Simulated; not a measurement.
# Calculations on LiPb

### Relaxation

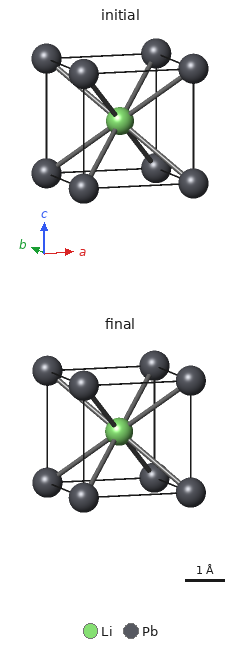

The structure of crystalline LiPb (set up in Pm-3m) before (top) and after (bottom) a relaxation, at one scale.

A ball-and-stick model of the cell of the calculation, seen slightly off an axis.

Case: relaxed at 60 GPa.

Method: DFT PBEsol, scalar-relativistic, plane waves, PAW. (plane-wave cutoff 420 eV; k-point mesh 14 × 14 × 14; occupations gaussian; smearing width 0.1 eV; target pressure 60 GPa; no spin polarisation; cell and atoms relaxed; force threshold 0.008 eV/Å; at most 50 steps)

Question: Describe what moved and what it gained.

Answer: The atoms keep their places relative to the cell (all moves are under 0.005 Å). Cell: a = b = c 3.027 → 2.954 Å (−2.4 %). Volume −7.1 %. Among the contacts that change: Li–Pb 2.621 → 2.558 Å. The space group stays Pm-3m (No. 221). Over 3 accepted moves (5 points after the start) the energy rises by 315 meV per atom. With the target pressure of 60 GPa, the enthalpy E + pV changes by −52.2 meV per atom. All forces vanish by symmetry, so only the cell relaxes. The pressure goes from 43.76 to 60.00 GPa. The line search rejected the trial step at point 1 of the run, counted from 0. At 1 point the geometry stayed and the basis and grid were re-selected for the new cell (energy shift of 0.1 meV per atom at most each time).

### Relaxation

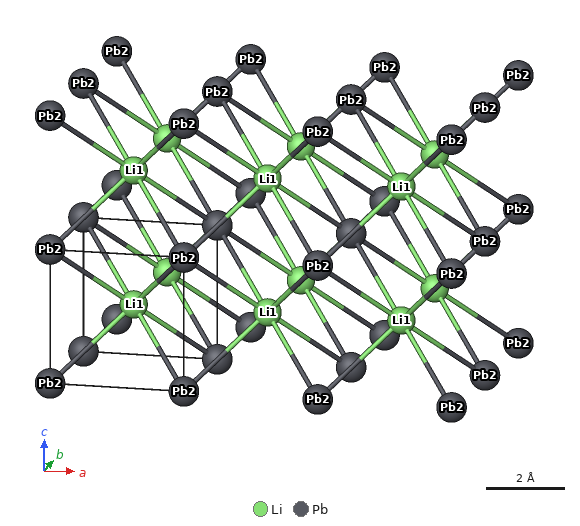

This is the input geometry for a relaxation of crystalline LiPb (set up in Pm-3m). Style: ball-and-stick. Shown: the cell of the calculation, repeated 3 × 2 × 2 with one cell outlined, slightly off an axis.

Case: relaxed at -3 GPa.

All numbers below come from an electronic-structure code, DFT PBEsol, scalar-relativistic, plane waves, PAW.

Input file:
```yaml
crystal:
  lattice:
    - [3.5484054758, 0.0, 0.0]
    - [0.0, 3.5484054758, 0.0]
    - [0.0, 0.0, 3.5484054758]
  atoms:
    - { symbol: Li, position: [0.5, 0.5, 0.5] }
    - { symbol: Pb, position: [0.0, 0.0, 0.0] }
basis:
  ecutwfc: 420
kpoints:
  mp_grid: { grid: [12, 12, 12] }
hamiltonian:
  xc: pbesol
scf:
  occupations: { method: gaussian, width: 0.1 }
output:
  forces: true
  stress: true
  eigenvalues: true
relax:
  adjacent_minimum: "off"
  f_tol: 0.008
  max_steps: 50
  cell: { stress_tol: 0.08, p_target: -3.0 }
```

Run as
```bash
dft run input.yaml --threads 1 --pin off --max-ram 2560MiB --backend cpu --events-out ev --progress --plain --runs-dir out
```

Where does the relaxation end?

Answer. The atoms keep their places relative to the cell (all moves are under 0.005 Å). Cell: a = b = c 3.548 → 3.636 Å (+2.5 %). Volume +7.6 %. Some distances before and after: Li1–Pb2 3.073 → 3.149 Å. The space group stays Pm-3m (No. 221). Over 1 accepted move (2 points after the start) the energy rises by 21.3 meV per atom. With the target pressure of -3 GPa, the enthalpy E + pV changes by −10.3 meV per atom. All forces vanish by symmetry, so only the cell relaxes. The pressure goes from −0.97 to −2.95 GPa. The SCF was repeated once at an unchanged geometry on a basis and grid sized afresh for the cell, which shifted the energy by 0.1 meV per atom at most. The run took 18 s on 1 thread of Arm Neoverse N1, with other jobs on the host, peak memory 0.34 GiB.

After the run, drawn alike:

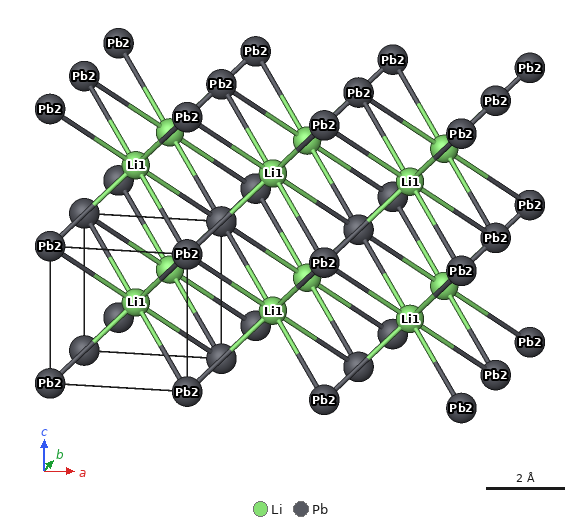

### A change

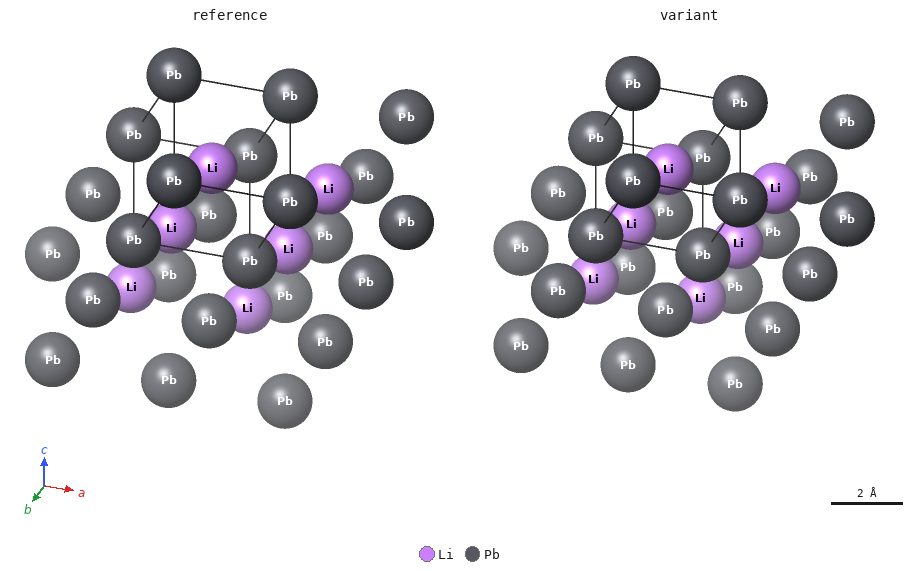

Left: crystalline LiPb (set up in Pm-3m). Right: the same structure after one change, at the same scale. A spheres-only model of the cell of the calculation, repeated 2 × 3 × 1 with one cell outlined, seen from a free direction.

The calculation used DFT PBEsol, scalar-relativistic, plane waves, PAW. Settings: plane-wave cutoff 420 eV; occupations gaussian; smearing width 0.1 eV; no spin polarisation. The k-mesh is chosen for each cell (12×12×12, 14×14×14).

The crystal is put under a hydrostatic pressure of 15 GPa. Cell and atoms are relaxed at that pressure.

Q: And its effect?

A: The drawn cell changes as follows: a = b = c 3.515 → 3.239 Å (−7.8 %); the volume changes by −21.7 %. The atoms keep their places relative to the cell (all moves are under 0.005 Å). Among the bonded contacts that change: Li–Pb 3.044 → 2.805 Å. The space group stays Pm-3m (No. 221). The energy rises by 168 meV per atom. (The two runs use different k-meshes.) The pressure goes from 0.0 to 15.0 GPa.

### Series

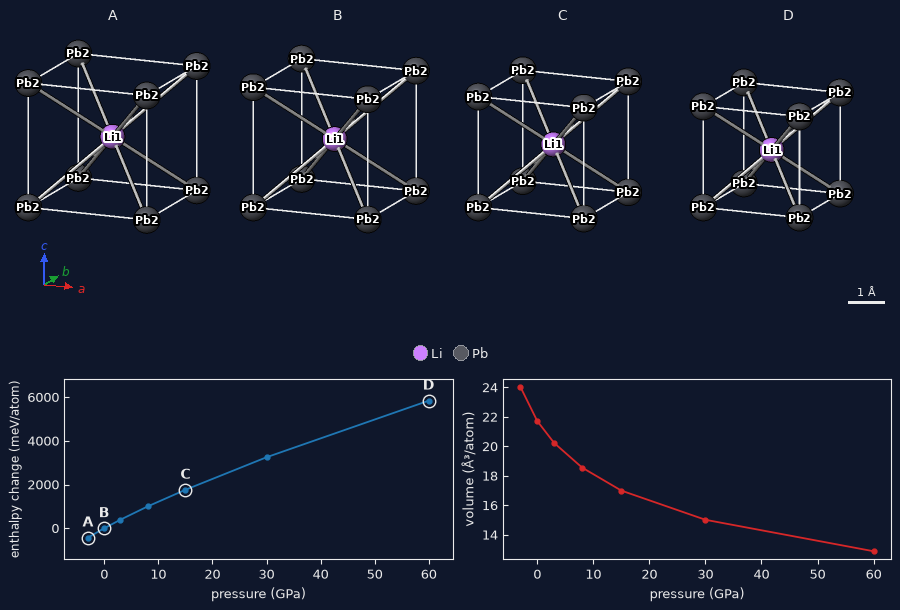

Members of a series of calculations on solid LiPb (set up in Pm-3m), marked on the first curve. Style: ball-and-stick. Shown: the cell of the calculation, slightly off an axis.

Method: DFT PBEsol, scalar-relativistic, plane waves, PAW. (plane-wave cutoff 420 eV; occupations gaussian; smearing width 0.1 eV; no spin polarisation) The k-mesh is chosen for each cell (12×12×12, 14×14×14).

Q: How does the crystal respond to pressure?

A: The structure is relaxed at several pressures. A (pressure −3.0 GPa): enthalpy change −426 meV/atom, volume 24.03 Å³ per atom. B (pressure 0.0 GPa): enthalpy change 0.0 meV/atom, volume 21.72 Å³ per atom. C (pressure 15.0 GPa): enthalpy change 1759 meV/atom, volume 17.00 Å³ per atom. D (pressure 60.0 GPa): enthalpy change 5839 meV/atom, volume 12.88 Å³ per atom. The rest compares A with D. The drawn cell changes as follows: a = b = c 3.636 → 2.954 Å (−18.8 %); the volume changes by −46.4 %. Near-neighbour distances before and after: Li–Pb 3.149 → 2.558 Å.
